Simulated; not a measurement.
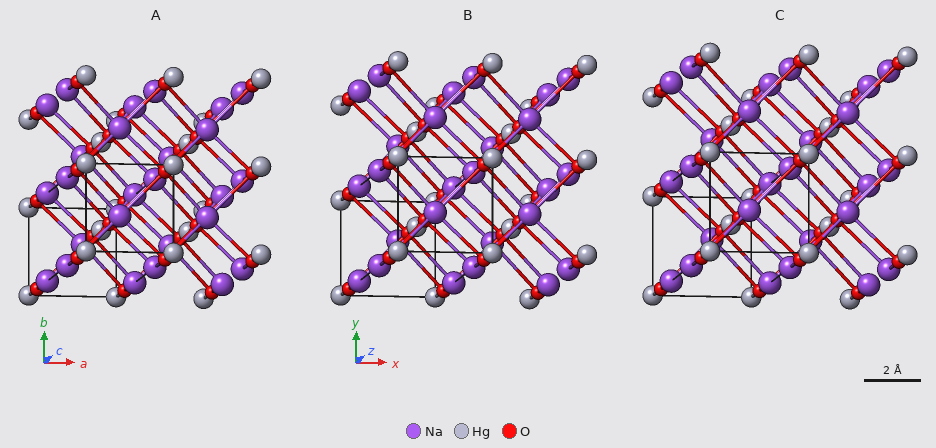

A scan of solid Na₂HgO₂ (I4/mmm) along one coordinate. x, y and z are the Cartesian axes of the input. Style: ball-and-stick. Shown: the conventional cell (2 times the calculation's cell), repeated 2 × 2 × 1 with one cell outlined, along the c axis, with a slight tilt. Lengths and directions refer to the drawn axes.

Computed with an electronic-structure code, DFT LDA, scalar-relativistic, plane waves, PAW. Settings: plane-wave cutoff 420 eV; k-point mesh 12 × 12 × 12; occupations gaussian; smearing width 0.05 eV; no spin polarisation. Energies (free energies at the smearing named) are counted from the cell as listed in its source, which wasn't relaxed.

### What is being scanned?

The cell is strained equally along x and y, with the atoms kept at their fractional coordinates. In the frames the strain is −0.06 (A), 0.015 (B), 0.06 (C). Their energies are −5.4 meV/atom, 11.7 meV/atom, 61.5 meV/atom.

Cost: 7 of the runs behind this (LDA single point; inputs of 5 atoms) took 11 to 14 s of wall time each (median 12 s), on one thread (processor not recorded). The program was a development build.
